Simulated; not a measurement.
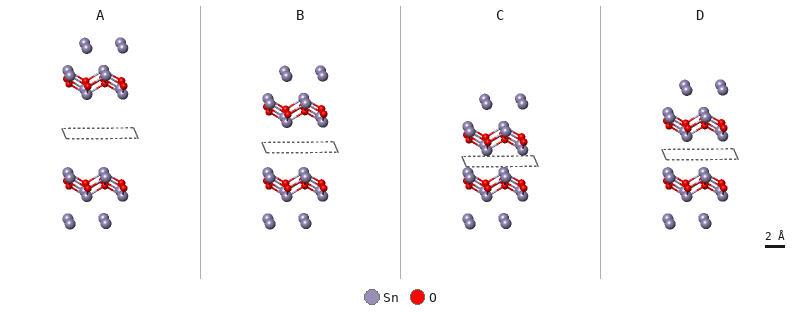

A scan of crystalline SnO (Pmmn): the crystal is pulled apart rigidly along the normal of the (0 0 1) plane of the conventional cell, at a cut between a plane of Sn below and one of Sn above, 2.64 Å apart. One cut stands in each cell, which starts 9.9 Å high; nothing is relaxed, and the dashed outline marks the cut. A ball-and-stick model of the layers on both sides of the cut, seen from the side, nearly along the cut plane.

Theory: DFT r2SCAN, scalar-relativistic, plane waves, PAW. (plane-wave cutoff 500 eV; k-point mesh 9 × 9 × 4; occupations gaussian; smearing width 0.03 eV; no spin polarisation). Energies (free energies at the smearing named) are counted from the relaxed crystal.

Q: Rank the frames from lowest to highest energy.

A: Lowest first: C (the opening 0.00 Å, 0.000 J/m²), D (the opening 1.50 Å, 0.140 J/m²), B (the opening 3.00 Å, 0.209 J/m²), A (the opening 6.00 Å, 0.223 J/m²). Over the whole scan: at the widest opening, 6.00 Å, the energy has risen by 0.223 J/m², where the curve has levelled off: this is the ideal work of separation, the sum of the two unrelaxed surface energies of a slab 9.9 Å thick. The steepest rise lies between 0.50 Å and 0.75 Å, with a mean traction of about 1.1 GPa. Pressing the cut together by 0.30 Å costs 0.035 J/m².

Limits of the set-up: without a dispersion correction the spacing of layers or molecules that only dispersion holds together is unreliable.

Cost: 12 of the runs behind this (r2SCAN single point; inputs of 8 atoms) took 8.9 to 13 s of wall time each (median 11 s), on 2 threads of AMD EPYC 9R45 (Zen 5). Launch command: `dft run input.yaml --threads 2 --pin off --max-ram 5120MiB --backend cpu --events-out ev --progress --plain --runs-dir out`. The hosts were shared with other jobs. The program was a development build.
